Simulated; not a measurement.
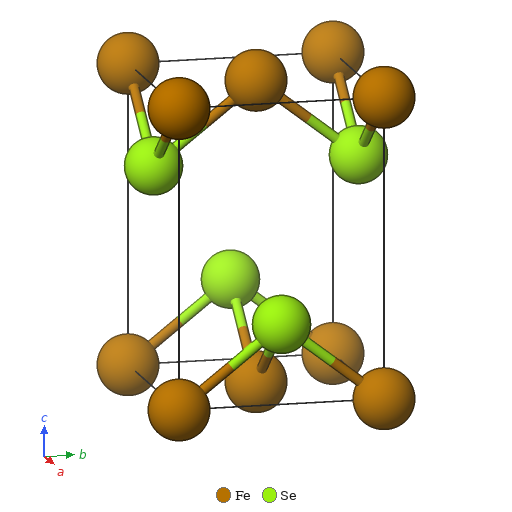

System: FeSe, space group P4/nmm (No. 129). The picture shows the conventional cell.

Structure:
```
CELL_PARAMETERS angstrom
3.77354 0.00000 0.00000
0.00000 3.77354 0.00000
0.00000 0.00000 5.52226
ATOMIC_POSITIONS crystal
Fe 0.00000 0.00000 0.00000
Fe 0.50000 0.50000 0.00000
Se 0.00000 0.50000 0.26526
Se 0.50000 0.00000 0.73474
```

Calculation: fixed-spin-moment curve at fixed atoms: the total collinear moment of the cell is held, energies count from the lowest point of the curve, pressure is positive in compression; plane-wave DFT of a periodic cell. Level: PBE, collinear spin.

cell charge 0 e; exact exchange fraction 0; potentials PAW default; wave cutoff 420 eV; k mesh 12x12x8; occupation rule Gaussian; occupation width 0.1 eV.

What does the calculation give for the energy above the lowest, pressure and largest site moment against held cell moment? The held cell moment takes the values 0.00, 1.25, 2.50, 3.75, 5.00, 6.25, 7.50, 8.75, 10.00 μB.

The energy above the lowest rises from 0 meV/atom at held cell moment 0.00 μB to 1585 meV/atom at 10.00 μB. The pressure rises from −8.9 GPa at held cell moment 0.00 μB to 24.8 GPa at 10.00 μB, and changes sign near 4.6 μB. The largest site moment rises from 0.000 μB at held cell moment 0.00 μB to 3.628 μB at 10.00 μB.

```tsv
held cell moment (μB)	energy above the lowest (meV/atom)	pressure (GPa)	largest site moment (μB)
0.00	0	-8.9	0.000
1.25	4	-8.1	0.657
2.50	25	-5.8	1.237
3.75	34	-2.6	1.829
5.00	55	1.3	2.362
6.25	104	5.7	2.787
7.50	221	11.1	3.145
8.75	733	17.8	3.405
10.00	1585	24.8	3.628
```

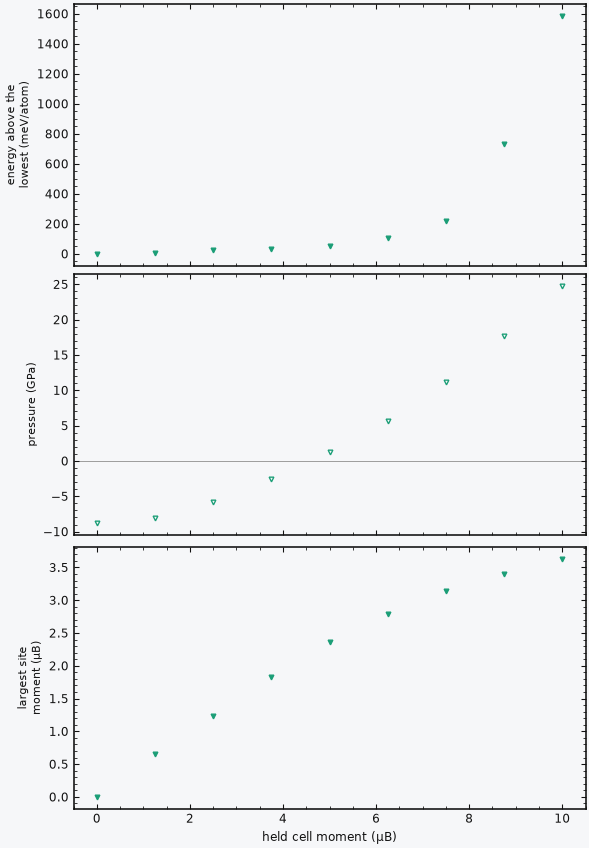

Note: one run started without moments.

Time and hardware: 9 timed runs behind this (PBE single point; inputs of 4 atoms) took 29 to 54 s of wall time each (median 36 s), on 2 threads (processor not recorded). The program was a development build.
